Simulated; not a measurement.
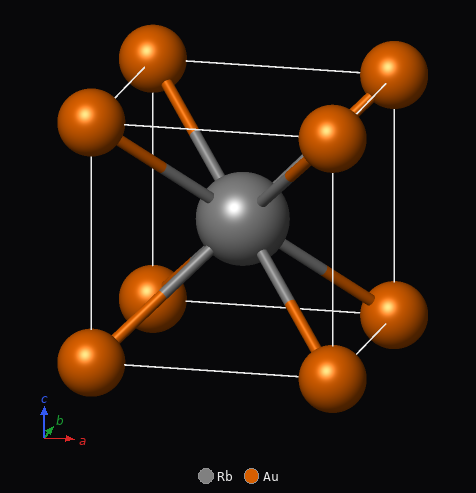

The crystal in a ball-and-stick representation, seen slightly off an axis. The conventional unit cell is outlined; an atom on or near a face, edge or corner is repeated at each equivalent position. Cell: a = 4.20 Å, b = 4.20 Å, c = 4.20 Å, α = 90.00°, β = 90.00°, γ = 90.00°.

Origin of the cell: a measured structure from the Crystallography Open Database. Earlier steps of the study may have refined or changed the cell and positions. A calculation with the program used it as input.

Give a description of the structure.

The formula is RbAu. Space group: Pm-3m (No. 221). Lattice: primitive cubic. The structure is of the kind named caesium chloride (CsCl, B2) type. Counting shared atoms by their share gives 1 Rb, 1 Au, or 2 atoms. Around each Rb lie eight Au in a cubic arrangement at about 3.6 Å. Each Au has eight Rb in a cubic arrangement at about 3.6 Å. The bonds build a three-dimensional framework.

Run with DFT PBE, scalar-relativistic, plane waves, PAW and these settings: an energy cutoff of 420 eV, Brillouin-zone sampling on a 10×10×10 mesh, Gaussian smearing of 0.01 eV, no spin polarisation.

What is the electronic character?

A semiconductor at this level, with a gap of 0.41 eV, indirect.

What does a Bader analysis give?

Rb +0.77 e; Au -0.77 e.

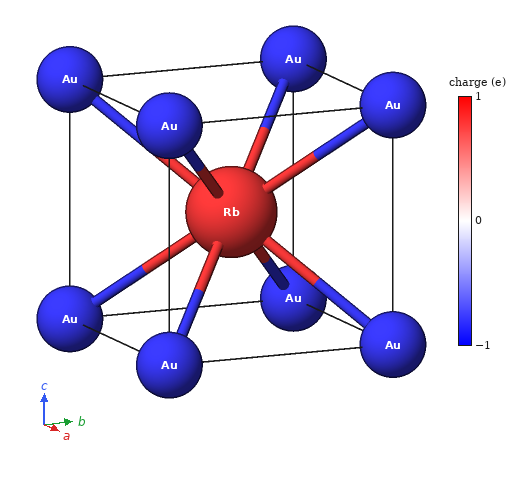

The atoms coloured by those charges. The run's cell of 2 atoms is drawn.

Is this the optimised geometry for these settings?

Yes. All forces vanish to within 0.01 eV/Å. The pressure is 0.0 GPa, close to zero.

The PBE single point behind this (2 atoms in its input) took 21 s (wall time) on one thread (processor not recorded). Launch command: `dft run input.yaml --threads 1 --pin off --max-ram 2560MiB --backend cpu --events-out ev --progress --plain --runs-dir out`. The program was a development build.
